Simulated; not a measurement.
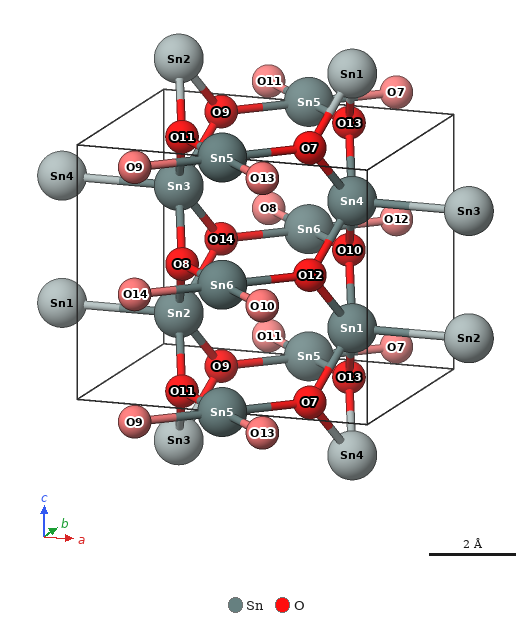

The input geometry (ball-and-stick view of the cell of the calculation, seen slightly off an axis; neighbours outside the cell are drawn fainter; atoms are numbered from 1 in the order of the input).

## Single-point calculation, with input and output: Sn3O4

- system: Sn3O4 (14 atoms in the cell)
- method: DFT, PBE, plane waves, PAW, spin-polarised

The structure derives from a Materials Project entry. Some settings of this run were made unusual or wrong on purpose. Figures and captions count atoms from 1; the log counts them from 0 in places.

Input
```yaml
crystal:
  lattice:
    - [7.1964843136, 0.0, 0.0066358109]
    - [0.0, 5.8453674166, 0.0]
    - [-0.006895503, 0.0, 6.0986465819]
  atoms:
    - { symbol: Sn, position: [0.7989685332, 0.5000002816, 0.2500171667] }
    - { symbol: Sn, position: [0.2010314668, 0.5000002816, 0.2499828333] }
    - { symbol: Sn, position: [0.2010314668, 0.4999997184, 0.7499828333] }
    - { symbol: Sn, position: [0.7989685332, 0.4999997184, 0.7500171667] }
    - { symbol: Sn, position: [0.5, 0.0, 0.0] }
    - { symbol: Sn, position: [0.5, 0.0, 0.5] }
    - { symbol: O, position: [0.7200340225, 0.2739681733, 1.0000024878] }
    - { symbol: O, position: [0.2799659775, 0.2739681733, 0.4999975122] }
    - { symbol: O, position: [0.2799659775, 0.7260318267, -2.4878e-06] }
    - { symbol: O, position: [0.7200340225, 0.7260318267, 0.5000024878] }
    - { symbol: O, position: [0.279717676, 0.2737734246, -1.9187e-06] }
    - { symbol: O, position: [0.720282324, 0.2737734246, 0.5000019187] }
    - { symbol: O, position: [0.720282324, 0.7262265754, 1.0000019187] }
    - { symbol: O, position: [0.279717676, 0.7262265754, 0.4999980813] }
basis:
  ecutwfc: 420
kpoints:
  mp_grid: { grid: [6, 6, 6] }
hamiltonian:
  xc: pbe
scf:
  occupations: { method: gaussian, width: 0.1 }
  max_iter: 100
output:
  forces: true
  eigenvalues: true
  stress: true
magnetization:
  spin_polarized: true
  initial_magnetization: 1
```

Machine: 4 threads of Arm Neoverse V1, 24 GiB of memory available, shared host.

Command:
```bash
dft run input.yaml --threads 4 --pin off --max-ram 10240MiB --backend cpu --events-out ev --progress --plain --runs-dir out
```

Output
```
Engine: dft, aarch64-unknown-linux-gnu
Pseudopotentials: kind: paw
Pseudopotential: Sn, paw, valence charge 14, recommended cutoff 420 eV (normal), Sn.paw
Pseudopotential: O, paw, valence charge 6, recommended cutoff 420 eV (normal), O.paw
Functional definition: PBE
  parameter kappa = 0.804
  parameter beta = 0.06672455060314922
  exchange = pbe_x(kappa = kappa, mu = beta*pi^2/3)
  correlation = pbe_c(beta = beta)
Crystal: 14 atoms, lattice volume = 256.547 Å³
Basis set: ecut = 420 eV, 4995 PW (Γ), exchange–correlation on 100×80×90 points (8 copies of the dense FFT grid, shifted against one another)
Bands: 81, of which v1, the nominal top of the filled ones, is band 66 counted from 1 (65 counted from 0)
Symmetry: 4 space group operations
Space group: P2/c (ITA 13), of the structure as read, at distance tolerance 6.4e-5 Å
Magnetic group: BNS 13.65 (UNI 72), of the structure as read, at distance tolerance 6.4e-5 Å
k-points: 80 of 216
Non-local potential: Sn, projectors of the file, l = 0: 2, l = 1: 2, l = 2: 2, l = 3: 2
Non-local potential: O, projectors of the file, l = 0: 2, l = 1: 2, l = 2: 1
PAW form: soft (Blöchl's): semilocal exchange-correlation on the pseudo side does not see the compensation charge
PAW one-centre angular grid: Sn, 590 points (default); XC on 64 Gauss nodes
PAW one-centre angular grid: O, 110 points (default); XC on 64 Gauss nodes
Initial density: superposition of atomic densities (chi_scale 0.1, normalization cell, long waves kept (reshape's long-wave potential 0.15 eV rms))
Starting moments: Σ|m| = 1 μB on 14 of 14 sites
Initial wavefunctions: pseudopotential atomic-orbital guess
Functional: x = pbe(κ = 0.804, μ = 0.2195149727645171), c = pbe(β = 0.06672455060314922)
SCF iter   1: F=—  HF=-40682.115278 eV  |F-HF|=—  |Δ(HF+E_count)|=         —  Δρ=2.77e-2 (↑2.34e-2 ↓2.77e-2)  dr2=5.60e0  dr2_m=3.37e-2  M=1.000 μB ∫|m|=1.014 μB  β_m=1.00  ethr=3.10e-3  ⟨swp⟩=6.1  Hψ=55462  notcnv=0  defer=28
preconditioner: auto → Kerker (q_TF=auto, 2.442 Å⁻¹)  [metal: Δε(μ)=0.010 eV  Ē_g=18.548 eV  σ=0.100 eV  W_gap=0.06  n_scr=64 (ndim 8)  ℏωp=26.6 eV  f_vac=0.116  D(μ)=3.74/eV (n_scr^D=18)]
spin=Collinear: Kerker preconditioning applied to the charge; magnetization (m = ρ↑ − ρ↓) channel mixes plain (no charge-response kernel on spin).
SCF iter   2: F=—  HF=-40682.054580 eV  |F-HF|=—  |Δ(HF+E_count)|=         —  Δρ=1.95e-2 (↑1.95e-2 ↓1.95e-2)  dr2=3.44e0  dr2_m=4.11e-2  M=0.028 μB ∫|m|=0.152 μB  β_m=0.30  ethr=3.10e-3  ⟨swp⟩=2.0  Hψ=15781  notcnv=0  defer=946
Mixer restart at iter 2: flushing history
SCF iter   3: F=—  HF=-40681.729179 eV  |F-HF|=—  |Δ(HF+E_count)|=   3.25e-1  Δρ=1.47e-2 (↑1.47e-2 ↓1.46e-2)  dr2=2.16e0  dr2_m=2.21e-2  M=0.018 μB ∫|m|=0.120 μB  β_m=0.30  ethr=2.61e-3  ⟨swp⟩=1.2  Hψ=11660  notcnv=0  defer=1223
SCF iter   4: F=—  HF=-40681.190282 eV  |F-HF|=—  |Δ(HF+E_count)|=   5.39e-1  Δρ=4.96e-3 (↑4.96e-3 ↓4.84e-3)  dr2=2.68e-1  dr2_m=1.20e-2  M=0.010 μB ∫|m|=0.090 μB  β_m=0.30  ethr=1.64e-3  ⟨swp⟩=2.9  Hψ=23204  notcnv=0  defer=1360
SCF iter   5: F=—  HF=-40681.183975 eV  |F-HF|=—  |Δ(HF+E_count)|=   6.31e-3  Δρ=3.79e-3 (↑2.27e-3 ↓3.79e-3)  dr2=1.11e-1  dr2_m=6.54e-3  M=0.007 μB ∫|m|=0.070 μB  β_m=0.30  ethr=2.03e-4  ⟨swp⟩=2.2  Hψ=16916  notcnv=0  defer=1346
SCF iter   6: F=—  HF=-40681.189261 eV  |F-HF|=—  |Δ(HF+E_count)|=   5.29e-3  Δρ=2.91e-3 (↑1.68e-3 ↓2.91e-3)  dr2=5.23e-2  dr2_m=3.58e-3  M=0.005 μB ∫|m|=0.055 μB  β_m=0.30  ethr=8.42e-5  ⟨swp⟩=1.1  Hψ=13015  notcnv=0  defer=1336
SCF iter   7: F=—  HF=-40681.195470 eV  |F-HF|=—  |Δ(HF+E_count)|=   6.21e-3  Δρ=1.41e-3 (↑1.41e-3 ↓1.29e-3)  dr2=1.15e-2  dr2_m=1.99e-3  M=0.004 μB ∫|m|=0.043 μB  β_m=0.30  ethr=3.96e-5  ⟨swp⟩=2.0  Hψ=16539  notcnv=0  defer=1336
SCF iter   8: F=—  HF=-40681.205037 eV  |F-HF|=—  |Δ(HF+E_count)|=   9.57e-3  Δρ=9.98e-4 (↑9.98e-4 ↓7.06e-4)  dr2=3.83e-3  dr2_m=1.11e-3  M=0.003 μB ∫|m|=0.034 μB  β_m=0.30  ethr=8.73e-6  ⟨swp⟩=2.0  Hψ=21933  notcnv=0  defer=1336
Mixer restart at iter 8: flushing history
spin-set hold released at iteration 8 (site moments contracting): the magnetisation degrees of freedom join the quasi-Newton model from the next iteration; the mixer history was flushed
SCF iter   9: F=—  HF=-40681.206609 eV  |F-HF|=—  |Δ(HF+E_count)|=   1.57e-3  Δρ=7.33e-4 (↑7.33e-4 ↓5.78e-4)  dr2=3.04e-3  dr2_m=6.22e-4  M=0.002 μB ∫|m|=0.027 μB  β_m=0.65  ethr=2.90e-6  ⟨swp⟩=1.0  Hψ=11642  notcnv=0  defer=1336
preconditioner: auto → Resta (q_TF=auto, 2.442 Å⁻¹)  ε∞=3.2  [insulator: Δε(μ)=0.163 eV  Ē_g=18.113 eV  σ=0.100 eV  W_gap=0.72  n_scr=64 (ndim 8)  ℏωp=26.6 eV  f_vac=0.169  D(μ)=0.23/eV (n_scr^D=0)  ε∞_Penn≈3.2]
spin=Collinear: Resta preconditioning applied to the charge; magnetization (m = ρ↑ − ρ↓) channel mixes plain (no charge-response kernel on spin).
SCF iter  10: F=—  HF=-40681.211054 eV  |F-HF|=—  |Δ(HF+E_count)|=   4.44e-3  Δρ=1.66e-4 (↑1.66e-4 ↓1.44e-4)  dr2=6.54e-4  dr2_m=2.26e-6  M=-0.000 μB ∫|m|=0.003 μB  β_m=0.82  ethr=2.30e-6  ⟨swp⟩=2.0  Hψ=16347  notcnv=0  defer=1336
SCF iter  11: F=—  HF=-40681.211736 eV  |F-HF|=—  |Δ(HF+E_count)|=   6.81e-4  Δρ=1.96e-4 (↑1.96e-4 ↓1.59e-4)  dr2=3.22e-4  dr2_m=1.74e-6  M=-0.000 μB ∫|m|=0.001 μB  β_m=0.74  ethr=4.96e-7  ⟨swp⟩=2.1  Hψ=16635  notcnv=0  defer=1336
SCF iter  12: F=—  HF=-40681.211739 eV  |F-HF|=—  |Δ(HF+E_count)|=   3.80e-6  Δρ=3.78e-5 (↑1.71e-5 ↓3.78e-5)  dr2=6.47e-6  dr2_m=6.75e-7  M=-0.000 μB ∫|m|=0.001 μB  β_m=0.77  ethr=2.44e-7  ⟨swp⟩=2.0  Hψ=16624  notcnv=0  defer=1336
SCF iter  13: F=—  HF=-40681.211506 eV  |F-HF|=—  |Δ(HF+E_count)|=   2.33e-4  Δρ=8.04e-6 (↑7.06e-6 ↓8.04e-6)  dr2=3.05e-7  dr2_m=7.67e-8  M=-0.000 μB ∫|m|=0.001 μB  β_m=0.89  ethr=4.90e-9  ⟨swp⟩=2.0  Hψ=16915  notcnv=0  defer=1350
SCF iter  14: F=—  HF=-40681.211507 eV  |F-HF|=—  |Δ(HF+E_count)|=   6.20e-7  Δρ=3.85e-6 (↑3.85e-6 ↓3.67e-6)  dr2=1.34e-7  dr2_m=1.52e-9  M=-0.000 μB ∫|m|=0.000 μB  β_m=0.78  ethr=7.58e-11  ⟨swp⟩=12.8  Hψ=61134  notcnv=0
SCF iter  15: F=—  HF=-40681.211507 eV  |F-HF|=—  |Δ(HF+E_count)|=   7.95e-9  Δρ=2.35e-6 (↑2.35e-6 ↓2.29e-6)  dr2=5.11e-8  dr2_m=4.78e-10  M=0.000 μB ∫|m|=0.000 μB  β_m=0.67  ethr=7.58e-11  ⟨swp⟩=4.4  Hψ=34668  notcnv=0
SCF iter  16: F=-40681.211507 eV  HF=-40681.211507 eV  |F-HF|=3.32e-9  |Δ(HF+E_count)|=   4.61e-9  Δρ=7.60e-7 (↑7.60e-7 ↓7.42e-7)  dr2=5.48e-9  dr2_m=7.08e-11  M=0.000 μB ∫|m|=0.000 μB  ethr=3.87e-11  ⟨swp⟩=3.7  Hψ=29080  notcnv=0
SCF 1 converged in 16 iterations: F = -40681.211507 eV  dr2 = 5.48e-9
  greatest PAW one-centre occupation: 0.995 electrons in one spin orbital (limit 2), on the Sn atom at site 2 (counted from 0), in its partial waves of l = 2
```

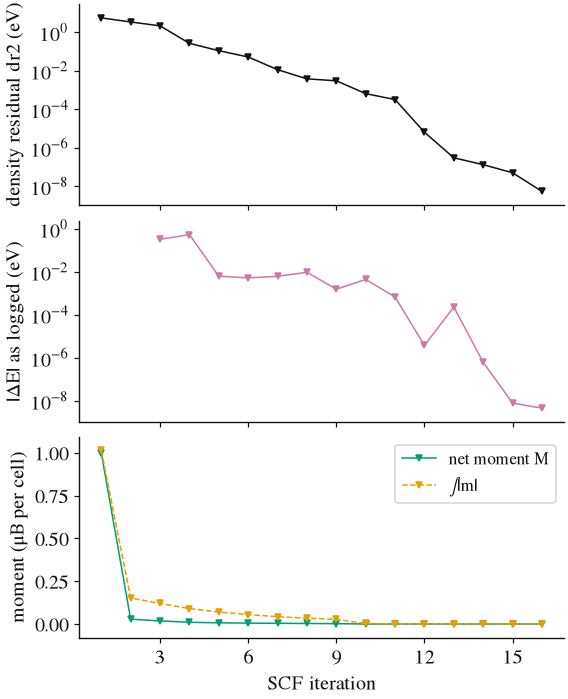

Convergence of the self-consistent field: density residual dr2, size of the energy change and magnetic moment against the SCF iteration. The residual falls at every step. The net moment goes from 1.0 to 0.0 μB per cell, and ∫|m| falls to zero.

```
WARN: the starting moments were not kept: the SCF closed with an absolute magnetisation of 1.4e-5 μB, where they sum to 1 μB in size (14 sites). That is at most 0.1 of that sum. Measured as dr2_m measures the in/out step, that magnetisation stands 1.1e-11 eV from none, at or under the dr2_threshold of 1.0e-7 eV: it is no larger than a step whose dr2_m would equal this threshold. The system may hold no moment; this SCF shows only that its start led to no more than that. To try another start: raise the starting moments (crystal.atoms[].spin, magnetization.per_species, magnetization.initial_magnetization, or on a non-collinear deck that types none of these the spinor_matrix: blocks that start its atoms; where the total moment is fixed, keep their sum and leave initial_magnetization as it is; typed ones take the place of any that the run laid by itself, positive ones on a crystal's lanthanoids without a Hubbard term where scf.initial_density.shell_occupations: [] is typed) or, if the notice of its spin-set hold's release reads "site moments contracting" or "site moments show no strong build", lengthen the hold (scf.mixing.spin_hold: { on: { confirm: 4 } }). Each may lead to a state that holds a moment. A second SCF, from the converged charge density, with the starting moments and any scf.initial_density.shell_occupations laid on it anew, would have followed, and was not run: the deck does not ask for one (magnetization.retry_lost_moments is false, the default). To let it run, set magnetization.retry_lost_moments: true and run the deck again, where that key's refused combinations let it; where memory then withholds it, that run's warning says so.
SCF converged after 16 iterations
Magnetization: 0.0000 μB (66.0000 up, 66.0000 down)
Absolute magnetization: 0.0000 μB (∫|ρ↑−ρ↓|, with the PAW one-centre terms)
Spin contamination: 0.0000 ħ² per cell (⟨S²⟩ above its minimum at these occupations)
Per-site moments (μB) at R_I (Å): [(9.958397976526208e-8, 0.8645656582391981), (9.958397994314217e-8, 0.8645656582391981), (9.958397991393274e-8, 0.864565658239198), (9.95839797533331e-8, 0.8645656582391975), (2.5364152912610397e-8, 0.9289962203959551), (2.5364152879481923e-8, 0.9289962203959551), (-7.96551697409248e-7, 0.8645656582391981), (-7.965516974154749e-7, 0.8645656582391981), (-7.965516973795046e-7, 0.864565658239198), (-7.965516974201782e-7, 0.8645656582391975), (-8.104283145601452e-7, 0.8646626358725833), (-8.104283145635603e-7, 0.8646626358725829), (-8.104283145603861e-7, 0.8646626358725834), (-8.104283144822558e-7, 0.8646626358725834)]
Free energy (F): -40681.211507 eV
Harris-Foulkes:  -40681.211507 eV  (|F-HF|=3.32e-9)
Internal energy: -40681.210386 eV  (E = F + TS)
E sigma→0 (E₀):  -40681.210946 eV
Entropy (-TS):   -0.001121 eV (-0.080 meV/atom)
Fermi energy:    7.043516 eV
--- Per-component energies (eV) ---
  E_band       = -849.393969
  E_kinetic    = 2518.024253
  E_local      = -10865.284032  (includes V_loc(G=0)·N_el)
  E_nonlocal   = 199.677753
  E_hartree    = 5540.579375
  E_xc         = -2873.095292
  E_vxc        = -1315.722780  (∫ρ·V_xc dr)
  E_paw        = -26114.591395  (= ΣΔE_a)
  E_vpaw       = -2467.266254  (= ΣTr[D̂ρ^β])
  E_aug_tail   = 0.019185  (compensation charges beyond the density's cutoff)
  E_ewald      = -9086.540234
  E_smearing   = -0.001121  (= −TS)
  E_closure    = -0.000000  (closes the sum)
  Σ components = -40681.211507   (vs F -40681.211507, Δ=0.00e0)
--- Forces (eV/Å), atoms counted from 1 ---
  atom   1  Sn     0.00032656     0.00000503     0.00002543
  atom   2  Sn    -0.00032656     0.00000503    -0.00002543
  atom   3  Sn    -0.00032656    -0.00000503    -0.00002543
  atom   4  Sn     0.00032656    -0.00000503     0.00002543
  atom   5  Sn     0.00000000    -0.00000000     0.00000000
  atom   6  Sn     0.00000000     0.00000000     0.00000000
  atom   7  O     -0.00117369    -0.00211365    -0.00007881
  atom   8  O      0.00117369    -0.00211365     0.00007881
  atom   9  O      0.00117369     0.00211365     0.00007881
  atom  10  O     -0.00117369     0.00211365    -0.00007881
  atom  11  O      0.00216395    -0.00150906     0.00005267
  atom  12  O     -0.00216395    -0.00150906    -0.00005267
  atom  13  O     -0.00216395     0.00150906    -0.00005267
  atom  14  O      0.00216395     0.00150906     0.00005267
  max |Σ_I F_I| component: 4.34e-19 eV/Å
--- Stress (GPa, compression-positive) ---
       -0.008303       0.000000       0.005508
        0.000000       0.003184      -0.000000
        0.005508      -0.000000      -0.018576
  P = ⅓ Tr σ = -0.0079 GPa (-0.079 kbar)
--- Band table (eV; the first three rows and the last of 160) ---
  k-point 0 ↑: bands = ["-14.9659", "-14.9467", "-14.8553", "-14.7133", "-14.5867", "-14.4745", "-14.4455", "-14.4349", "-14.3855", "-14.3440", "-14.3359", "-14.2940", "-14.2712", "-14.2615", "-14.2439", "-14.2400", "-14.2071", "-14.1883", "-14.1027", "-14.0700", "-13.9552", "-13.9493", "-13.8937", "-13.7936", "-13.7904", "-13.7736", "-13.7603", "-13.6729", "-13.6712", "-13.6321", "-11.6511", "-11.3850", "-11.0110", "-10.9184", "-10.7748", "-10.3639", "-9.6336", "-9.2923", "-2.2476", "-1.2132", "-0.2352", "-0.0950", "0.0563", "1.2546", "1.4710", "1.9354", "2.2207", "2.2754", "2.4041", "3.3740", "3.6652", "3.7787", "3.8570", "3.9072", "3.9907", "4.3300", "4.6921", "4.7391", "4.9219", "4.9722", "5.0912", "5.3752", "5.4547", "5.6408", "6.6779", "6.7320", "7.1769", "7.4288", "9.6870", "9.7098", "9.8071", "10.6255", "11.1381", "12.7123", "12.7623", "12.8914", "13.2262", "13.5116", "13.7814", "13.9879", "14.0908"]
  k-point 1 ↑: bands = ["-14.9330", "-14.9129", "-14.8255", "-14.6787", "-14.5836", "-14.4667", "-14.4530", "-14.4486", "-14.4305", "-14.3379", "-14.3357", "-14.3103", "-14.3009", "-14.2657", "-14.2427", "-14.2425", "-14.2160", "-14.1933", "-14.1283", "-14.1035", "-13.9405", "-13.9332", "-13.8954", "-13.7857", "-13.7826", "-13.7727", "-13.7612", "-13.6813", "-13.6793", "-13.6535", "-11.6139", "-11.3567", "-11.0612", "-10.9536", "-10.6929", "-10.2892", "-9.7077", "-9.3632", "-2.1696", "-1.1613", "-0.1714", "-0.1412", "0.0754", "1.2947", "1.4058", "2.0736", "2.3284", "2.3624", "2.3655", "3.3161", "3.5076", "3.5857", "3.6959", "3.9046", "4.0352", "4.6333", "4.6418", "4.6591", "4.6987", "4.8033", "5.1108", "5.3556", "5.4672", "5.6277", "5.6886", "7.1069", "7.7556", "8.0465", "9.7977", "9.8560", "9.9506", "10.6588", "11.2517", "12.5641", "12.6108", "12.8777", "13.2475", "13.5074", "13.9822", "14.0392", "14.1046"]
  k-point 2 ↑: bands = ["-14.8398", "-14.8173", "-14.7481", "-14.5955", "-14.5879", "-14.5517", "-14.5371", "-14.4546", "-14.4429", "-14.3543", "-14.3425", "-14.3387", "-14.3073", "-14.2651", "-14.2543", "-14.2493", "-14.2203", "-14.2160", "-14.1912", "-14.1757", "-13.9241", "-13.9008", "-13.8735", "-13.7701", "-13.7640", "-13.7638", "-13.7611", "-13.7119", "-13.7037", "-13.7015", "-11.5089", "-11.2778", "-11.1918", "-11.0462", "-10.4755", "-10.0887", "-9.9102", "-9.5565", "-1.9432", "-1.2554", "-0.0535", "0.0436", "0.1183", "1.0548", "1.4990", "2.4210", "2.4668", "2.4686", "2.7567", "2.7612", "3.2101", "3.2358", "3.7732", "3.8229", "4.0501", "4.1575", "4.5074", "4.5126", "4.5345", "4.5949", "5.1618", "5.3026", "5.5005", "5.5924", "5.7189", "6.8617", "8.4498", "9.5396", "9.6341", "10.1773", "10.5938", "10.7787", "11.6050", "12.1574", "12.4023", "12.7791", "12.9768", "13.3058", "13.5790", "13.7823", "13.8626"]
  k-point 79 ↓: bands = ["-14.6836", "-14.6836", "-14.6766", "-14.6766", "-14.6658", "-14.6658", "-14.4917", "-14.4917", "-14.4045", "-14.4045", "-14.3443", "-14.3443", "-14.2644", "-14.2644", "-14.2582", "-14.2582", "-14.2579", "-14.2579", "-14.2077", "-14.2077", "-13.9662", "-13.9662", "-13.7709", "-13.7709", "-13.7662", "-13.7662", "-13.7349", "-13.7349", "-13.7313", "-13.7313", "-11.2150", "-11.2150", "-10.9543", "-10.9543", "-10.2769", "-10.2769", "-10.1766", "-10.1766", "-0.6049", "-0.6049", "0.1221", "0.1221", "0.2045", "0.2045", "1.8950", "1.8950", "2.3745", "2.3745", "2.7432", "2.7432", "2.9404", "2.9404", "3.4566", "3.4566", "3.6733", "3.6733", "3.6739", "3.6739", "4.7776", "4.7776", "4.9044", "4.9044", "6.0143", "6.0143", "6.8797", "6.8797", "9.1155", "9.1155", "11.2715", "11.2715", "11.4561", "11.4561", "11.7193", "11.7193", "11.8214", "11.8214", "12.4664", "12.4664", "13.0090", "13.0090", "13.5664"]
```

What the run reported

- outcome: converged
- space group (tolerance 0.01 Å): Pmmm (47)
- electrons treated: 132
- free energy: −40681.2115 eV
- Fermi energy: 7.044 eV
- gap on the k-point mesh: none (metallic)
- net moment of the cell: 0.00 μB
- integrated absolute moment: 0.00 μB
- pressure: −0.01 GPa
- largest force (length of the vector): 0.003 eV/Å
- wall time: 1.7 min (CPU time 6.5 min)
- peak memory: 2.2 GiB

The input was spoiled on purpose: a spin that needn't suit the system (`magnetization`). It hardly changed the energy here: the run converged to that of the sound run within 1 meV per atom. The program warns: starting moments were lost or changed.
